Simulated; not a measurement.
Consider GaAs.

Input

```
crystal:
  lattice:
    - [3.7100732608, -0.1396264131, 0.0]
    - [-1.9759566511, 3.2828309003, 0.0]
    - [0.0, 0.0, 6.5766878891]
  atoms:
    - { symbol: Ga, position: [0.3333333333, 0.6666666667, 0.9999925367] }
    - { symbol: Ga, position: [0.6666666667, 0.3333333333, 0.4999925367] }
    - { symbol: As, position: [0.3333333333, 0.6666666667, 0.3740074633] }
    - { symbol: As, position: [0.6666666667, 0.3333333333, 0.8740074633] }
basis:
  ecutwfc: 420
kpoints:
  mp_grid: { grid: [12, 12, 6] }
hamiltonian:
  xc: pbesol
  pseudopotentials: { kind: paw, paw: { folder: soft_1 } }
scf:
  occupations: { method: gaussian, width: 0.05 }
output:
  forces: true
  stress: true
  eigenvalues: true
  write_density: true
  write_potential: true
  elf: true
  volumetric_format: npy
```

Launched as:

```sh
dft run input.yaml --threads 1 --pin off --max-ram 2048MiB --backend cpu --events-out ev --progress --plain --runs-dir out
```

Below, planes, directions and counts refer to the conventional cell (a = 3.59 Å, b = 6.58 Å, c = 3.71 Å, α = 90.00°, β = 116.73°, γ = 90.00°).

Space group P2₁; a structure from a database of computed crystals, not necessarily the ambient phase; changed on purpose from its base cell (engineering shear strain xy -0.0700, equal normal strain along x and y -0.0700); not relaxed (largest force 1.5 eV/Å); computed pressure about 15 GPa in this cell; PAW files of the earlier set (soft_1).

Computed with an electronic-structure code, DFT PBEsol, scalar-relativistic, plane waves, PAW.

Predict the valence pseudo-density and electron localisation function between the atoms.

Ga–As (2.46 Å): ρ at the midpoint is about 0.47 e/Å³; the ELF peaks at about 0.80 between the atoms; localised, covalent bonding.

Does the calculation give a band gap?

It is gapped, with a Kohn–Sham gap of 0.34 eV on the k-point mesh (the band edges may lie off the mesh, which would make the gap smaller).

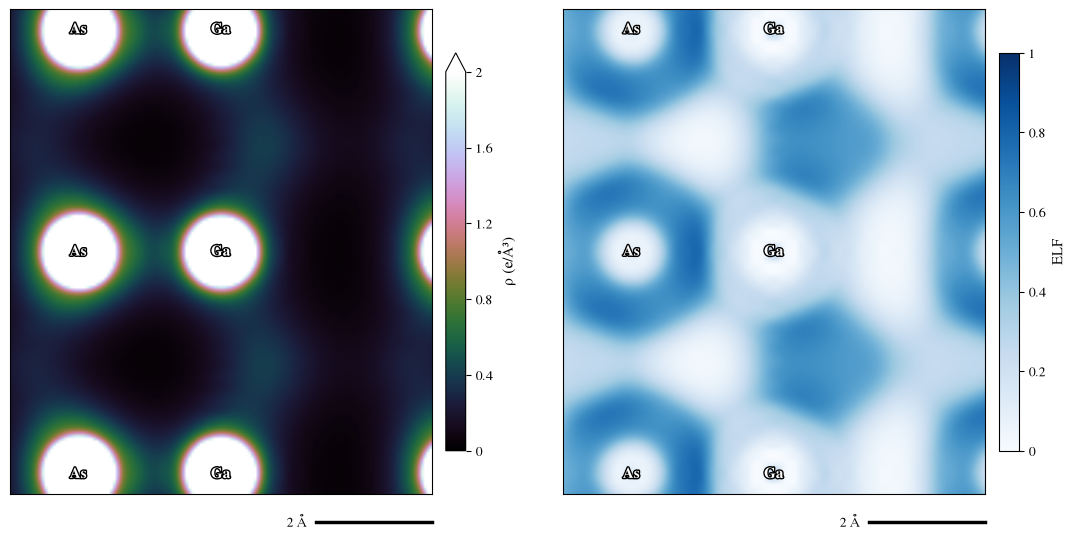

Computed valence pseudo-density and electron localisation function on the (101̄) plane of the conventional cell, in this order. 

Core electrons are frozen (PAW), and the valence fields are smoothed inside the atomic spheres.

Timing: the PBEsol single point behind this (4 atoms in its input) needed 3.1 min (wall time) on one thread of Arm Neoverse N1, with a peak memory of 0.75 GiB. The host was shared, and the program was a development build.
